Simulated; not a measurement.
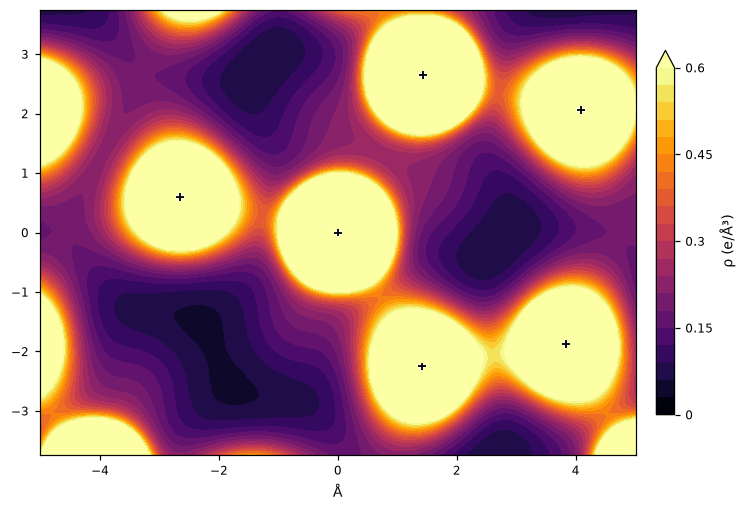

The valence charge density (pseudo) on a plane through atoms (crosses mark nuclei in the plane).

Theory: DFT PBEsol, scalar-relativistic, plane waves, PAW.

Candidates:
A. FeCo3, a = 2.46 Å, b = 2.46 Å, c = 7.03 Å, α = 90.00°, β = 90.00°, γ = 90.00°. Space group P4/mmm; a cell that goes back to a database of computed crystals (as listed there, or changed since), not necessarily the ambient phase; spin-polarised.
B. NbAs2, a = 9.33 Å, b = 3.36 Å, c = 7.77 Å, α = 90.00°, β = 119.38°, γ = 90.00°. Space group C2/m.

Which system is this?

Answer. Candidate B: NbAs2 on the (010) plane of the conventional cell, which holds Nb and As. As–As (2.45 Å): the density is about 0.55 e/Å³ at the midpoint. Nb–As (2.66 Å): the density is about 0.42 e/Å³ at the midpoint.

Wall-clock times: PBEsol single point (6 atoms), 3 min; PBEsol cell relaxation (4 atoms), 3.4 min. They ran on one thread of Intel Xeon 6975P-C (Granite Rapids). Each time covers all that its run computed. The hosts were shared, and the program was a development build.
